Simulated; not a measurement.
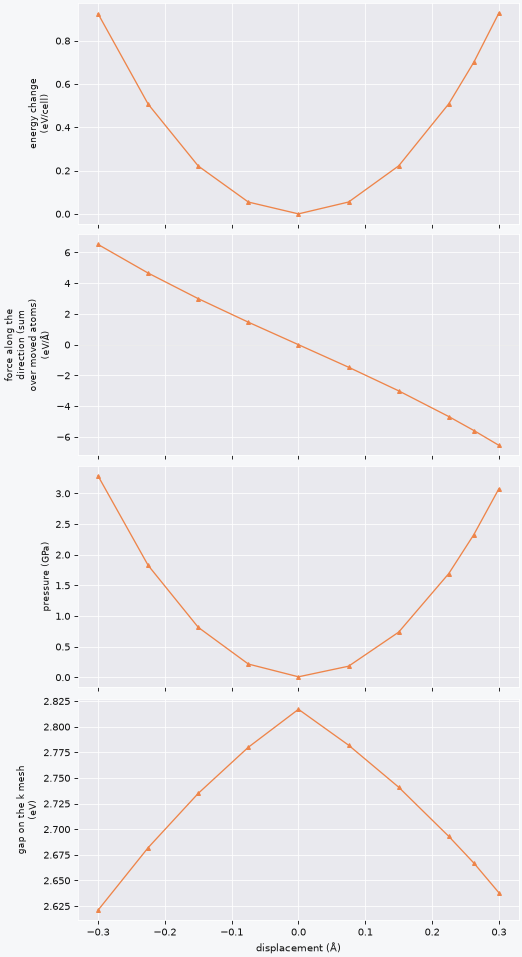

Figure. Energy change, force along the direction (sum over moved atoms), pressure and gap on the k mesh against displacement for AlGa₃N₄, space group P-43m (No. 215).

The energy rises on both sides of the starting structure, which is therefore the lowest of these points. The energy change is 0.9248 eV/cell at displacement −0.3000 Å and 0.9282 eV/cell at 0.3000 Å; the lowest computed point is at displacement 0.0000 Å (0.0000 eV/cell). The force along the direction (sum over moved atoms) falls from 6.5 eV/Å at displacement −0.3000 Å to −6.5 eV/Å at 0.3000 Å, and changes sign near 0.000 Å. The pressure goes from 3.286 GPa at displacement −0.3000 Å to 3.077 GPa at 0.3000 Å, not monotonically, with a low of 0.008 GPa at 0.0000 Å. The gap on the k mesh stays open and runs from 2.621 eV at displacement −0.3000 Å to 2.638 eV at 0.3000 Å, with its largest value, 2.817 eV, at 0.0000 Å.

How it was computed, with an electronic-structure code: one atom of a crystal moved along a line, all else fixed, by plane-wave density functional theory with PAW datasets, free energies less that of the undisturbed cell, pressure positive in compression; scalar-relativistic. Level: r2SCAN, no spin polarisation.

```tsv
setting	value
wave cutoff	500 eV
k mesh	6×6×6
occupations	Gaussian
smearing width	0.05 eV
k shift	(0, 0, 0) (mesh steps)
start	relaxed
moved atom	5
direction	(0, 0.7071, -0.7071) (Cartesian unit vector)
```

Structure:
```yaml
crystal:
  lattice:
    - [4.46534, 0.00000, 0.00000]
    - [0.00000, 4.46534, 0.00000]
    - [0.00000, 0.00000, 4.46534]
  atoms:
    - { symbol: Al, position: [0.00000, 0.00000, 0.00000] }
    - { symbol: Ga, position: [0.50000, 0.50000, 0.00000] }
    - { symbol: Ga, position: [0.50000, 0.00000, 0.50000] }
    - { symbol: Ga, position: [0.00000, 0.50000, 0.50000] }
    - { symbol: N, position: [0.75535, 0.75535, 0.24465] }
    - { symbol: N, position: [0.75535, 0.24465, 0.75535] }
    - { symbol: N, position: [0.24465, 0.75535, 0.75535] }
    - { symbol: N, position: [0.24465, 0.24465, 0.24465] }
```

Timing: 10 of the runs behind this (r2SCAN single point; inputs of 8 atoms) took 9 to 31 s of wall time each (median 24 s), on 2 threads of Arm Neoverse V2. Launch command: `dft run input.yaml --threads 2 --pin off --max-ram 5120MiB --backend cpu --events-out ev --progress --plain --runs-dir out`. The hosts were shared with other jobs. The program was a development build.
